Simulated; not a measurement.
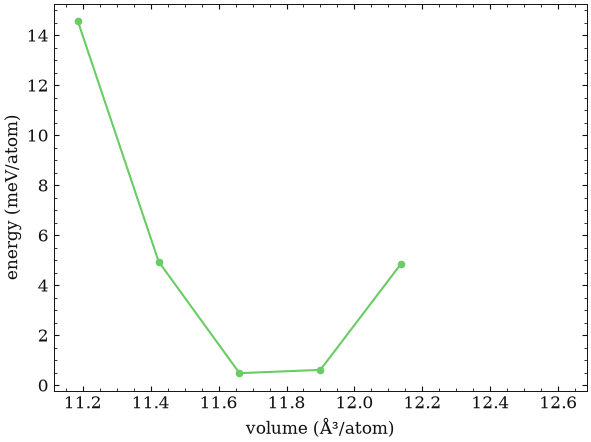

Plotted: energy against volume for ZnO, space group P6_3mc (No. 186).

Cell as given: a = 3.249 Å, b = 3.249 Å, c = 5.206 Å, α = 90.00°, β = 90.00°, γ = 120.00°; 4 atoms.

Calculation: all-electron LAPW DFT, no spin polarisation; energies at scaled volumes of the given cell, shape and fractions fixed, counted from the fit's minimum, third-order Birch-Murnaghan fit. Level: PBEsol.

- k mesh: 9×9×5
- occupations: Fermi–Dirac
- smearing width: 0.05 eV
- potentials: all electron LAPW, scalar relativistic
- program settings: basis error eV/atom 0.002

The points at volume 12.38 Å³/atom and 12.61 Å³/atom are left out of the plot. What values does the calculation give there?

```
volume (Å³/atom)  energy (meV/atom)
           12.38              12.79
           12.61              24.03
```

Note: the atomic fractions, and in a volume scan the shape, are frozen while scaling, which makes layered, chain and framework solids too stiff.

Time and hardware: the PBEsol equation of state behind this (4 atoms in its input) took 95 s of wall time on 2 threads of Intel Xeon 6975P-C (Granite Rapids). The host was shared, and the program was a development build.
